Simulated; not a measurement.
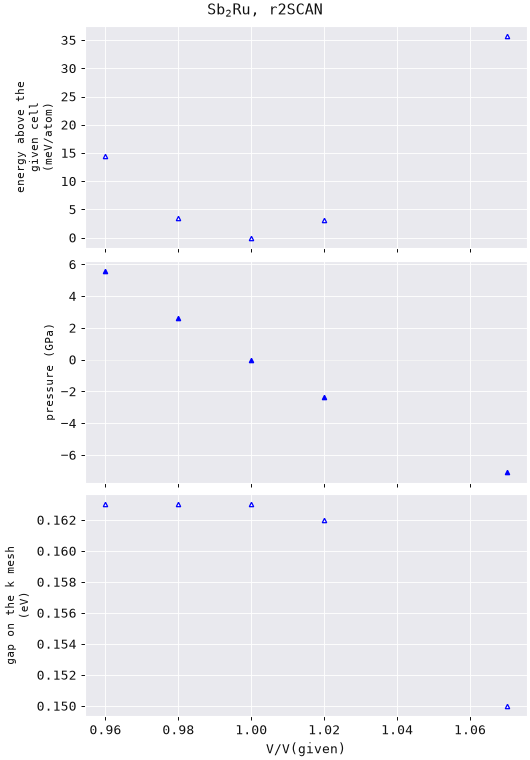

The figure shows the energy above the given cell, pressure and gap on the k mesh against V/V(given) for Sb₂Ru, space group Pnnm (No. 58).

Cell as given: a = 5.979 Å, b = 6.714 Å, c = 3.214 Å, α = 90.00°, β = 90.00°, γ = 90.00°; 6 atoms.

Computed with an electronic-structure code: plane-wave density functional theory, PAW datasets, Gaussian smearing 0.05 eV: equation of state, the given cell scaled in volume with shape and atoms relaxed at each volume; third-order Birch-Murnaghan fit. Level: r2SCAN, no spin polarisation.

- PAW set: soft_2
- wave cutoff: 500 eV
- k mesh: 6×4×10

V(given) is 21.50 Å³/atom.

The point at V/V(given) 1.04 is left out of the plot. What does the calculation give there?

```csv
V/V(given),energy above the given cell (meV/atom),pressure (GPa),gap on the k mesh (eV)
1.04,12.33,-4.4,0.157
```

Wall times with 6 atoms in the input, where recorded: r2SCAN fixed-volume relaxation (5 runs), 56 to 70 s each; r2SCAN single point, 70 s. They ran on 4 threads of Arm Neoverse V2. Each time covers all that its run computed. The hosts were shared, and the program was a development build.
